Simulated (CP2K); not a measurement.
## A series of single points on CaS

System: CaS (Fm-3m, 2 atoms in the cell).
Method: Kohn-Sham DFT of a periodic cell, PBEsol, GTH-PBE with UZH-TZVP basis, no spin polarisation (CP2K 2026.2).

The 6 runs differ only in the geometry, by an even scaling of the cell at fixed fractional positions. The structure derives from an entry of the Crystallography Open Database.

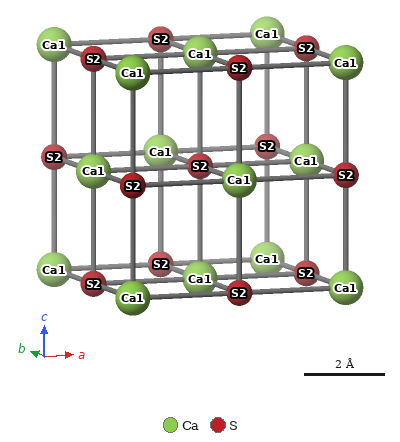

Figure 1. The structure of run 4 (ball-and-stick view of the cell 4 times as large as that of the calculation, set on its symmetry axes, seen slightly off an axis; atoms are numbered from 1 in the order of the input).

## Input of run 4
```
&GLOBAL
  PROJECT cas_eos
  RUN_TYPE ENERGY_FORCE
  PRINT_LEVEL LOW
&END GLOBAL
&FORCE_EVAL
  METHOD QS
  STRESS_TENSOR ANALYTICAL
  &DFT
    BASIS_SET_FILE_NAME BASIS_MOLOPT_UZH
    POTENTIAL_FILE_NAME POTENTIAL_UZH
    WFN_RESTART_FILE_NAME previous-RESTART.kp
    &MGRID
      CUTOFF 450
      REL_CUTOFF 60
      NGRIDS 5
    &END MGRID
    &QS
      METHOD GPW
      EPS_DEFAULT 1.0E-10
    &END QS
    &KPOINTS
      SCHEME MONKHORST-PACK 8 8 8
      GAMMA_CENTERED T
      SYMMETRY T
      SYMMETRY_BACKEND SPGLIB
    &END KPOINTS
    &SCF
      SCF_GUESS RESTART
      EPS_SCF 1.0E-6
      MAX_SCF 100
      ADDED_MOS 10
      CHOLESKY OFF
      EPS_EIGVAL 1.0E-7
      &DIAGONALIZATION ON
        ALGORITHM STANDARD
      &END DIAGONALIZATION
      &MIXING ON
        METHOD BROYDEN_MIXING
        ALPHA 0.4
        BETA 1.5
        NBUFFER 8
      &END MIXING
      &SMEAR ON
        METHOD FERMI_DIRAC
        ELECTRONIC_TEMPERATURE [K] 580.226
      &END SMEAR
    &END SCF
    &XC
      &XC_FUNCTIONAL
        &GGA_X_PBE_SOL
        &END GGA_X_PBE_SOL
        &GGA_C_PBE_SOL
        &END GGA_C_PBE_SOL
      &END XC_FUNCTIONAL
    &END XC
    &PRINT
      &KPOINTS ON
      &END KPOINTS
      &MULLIKEN ON
      &END MULLIKEN
      &MO ON
        ENERGIES T
        OCCUPATION_NUMBERS T
        &EACH
          QS_SCF 0
        &END EACH
        ADD_LAST NUMERIC
      &END MO
    &END PRINT
  &END DFT
  &SUBSYS
    &CELL
      A 4.0472364845 0.0000000000 0.0000000000
      B 2.0236182423 3.5050096108 0.0000000000
      C 2.0236182423 1.1683365369 3.3045547518
      PERIODIC XYZ
    &END CELL
    &COORD
      Ca  0.0000000000 0.0000000000 0.0000000000
      S   4.0472364845 2.3366730739 1.6522773759
    &END COORD
    &KIND Ca
      BASIS_SET TZVP-MOLOPT-PBE-GTH-q10
      POTENTIAL GTH-PBE-q10
    &END KIND
    &KIND S
      BASIS_SET TZVP-MOLOPT-PBE-GTH-q6
      POTENTIAL GTH-PBE-q6
    &END KIND
    &PRINT
      &ATOMIC_COORDINATES ON
      &END ATOMIC_COORDINATES
      &CELL ON
      &END CELL
      &SYMMETRY ON
      &END SYMMETRY
    &END PRINT
  &END SUBSYS
  &PRINT
    &FORCES ON
    &END FORCES
    &STRESS_TENSOR ON
    &END STRESS_TENSOR
  &END PRINT
&END FORCE_EVAL
```

Command:
```bash
OMP_NUM_THREADS=1 cp2k.psmp -i cas_eos.inp -o cas_eos.out
```

Run 5 differs from it as follows:
```diff
-      A 4.0472364845 0.0000000000 0.0000000000
-      B 2.0236182423 3.5050096108 0.0000000000
-      C 2.0236182423 1.1683365369 3.3045547518
+      A 4.0735179773 0.0000000000 0.0000000000
+      B 2.0367589887 3.5277700512 0.0000000000
+      C 2.0367589887 1.1759233504 3.3260135008
-      S   4.0472364845 2.3366730739 1.6522773759
+      S   4.0735179773 2.3518467008 1.6630067504
```

## Results, with one run withheld

| run | volume per atom (Å³) | free energy per atom, from the lowest run given (meV) | pressure (GPa) | gap on the mesh (eV) |
| --- | --- | --- | --- | --- |
| 1 | 21.600 | 9.40 | 3.08 | 2.32 |
| 2 | 22.060 | 2.70 | 1.61 | 2.38 |
| 3 | 22.519 | 0.00 | 0.29 | 2.44 |
| 4 | 23.439 | 5.07 | −1.98 | 2.54 |
| 5 | 23.898 | ? | ? | ? |
| 6 | 24.358 | 21.87 | −3.82 | 2.62 |

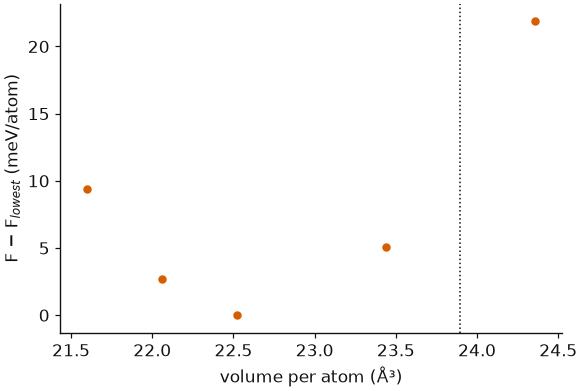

Figure 2. Free energy per atom of the runs given; the dotted line marks run 5.

What should run 5 give?

A cubic polynomial in V^(−2/3) (the Birch–Murnaghan form), fitted to the 5 runs given, misses them by under 0.01 meV per atom. With x = V^(−2/3) − 0.12451 Å⁻², it reads F = 0.053701 − 602.93 x + 6.1266e+05 x² + 3.2966e+05 x³ (meV per atom). At run 5 it gives 12.14 meV per atom, and the run itself gives 12.15. The slope of the fit gives a pressure −dF/dV of −2.94 GPa there, and the run prints −2.94 GPa. The fit has its minimum at 22.627 Å³ per atom, where V d²F/dV² gives 60.3 GPa: the bulk modulus at this level, since symmetry fixes the shape and the positions. The gap on the mesh goes, without turning, from 2.32 eV in run 1 to 2.62 eV in run 6; run 5 has 2.58 eV. These are gaps of this functional on this mesh, which can miss the band edges; they aren't the measured gap.

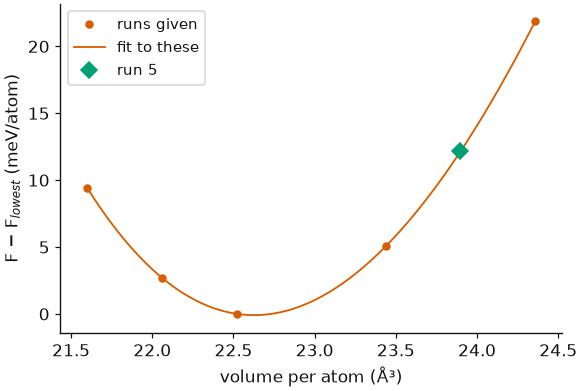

Figure 3. The fit and the withheld run.

## Some lines of the output (run 5)
```
[...]
 MO| Band gap:            0.211817 a.u.          5.763829 eV
 MO| Band gap:            0.189939 a.u.          5.168505 eV
 MO| Band gap:            0.152860 a.u.          4.159532 eV
 MO| Band gap:            0.130568 a.u.          3.552930 eV
 MO| Band gap:            0.143140 a.u.          3.895051 eV
 MO| Band gap:            0.178805 a.u.          4.865533 eV
 MO| Band gap:            0.222679 a.u.          6.059392 eV
 MO| Band gap:            0.225320 a.u.          6.131263 eV
 MO| Band gap:            0.203249 a.u.          5.530684 eV
 MO| Band gap:            0.179351 a.u.          4.880384 eV
 MO| Band gap:            0.169490 a.u.          4.612065 eV
 MO| Band gap:            0.199949 a.u.          5.440896 eV
 MO| Band gap:            0.232368 a.u.          6.323053 eV
 MO| Band gap:            0.204162 a.u.          5.555528 eV
```

Run times: 6 timed runs behind this (PBEsol single point; inputs of 2 atoms) took 20 to 23 s of wall time each (median 21 s), on one thread of Arm Neoverse V1. The hosts were shared, so the times are rough.
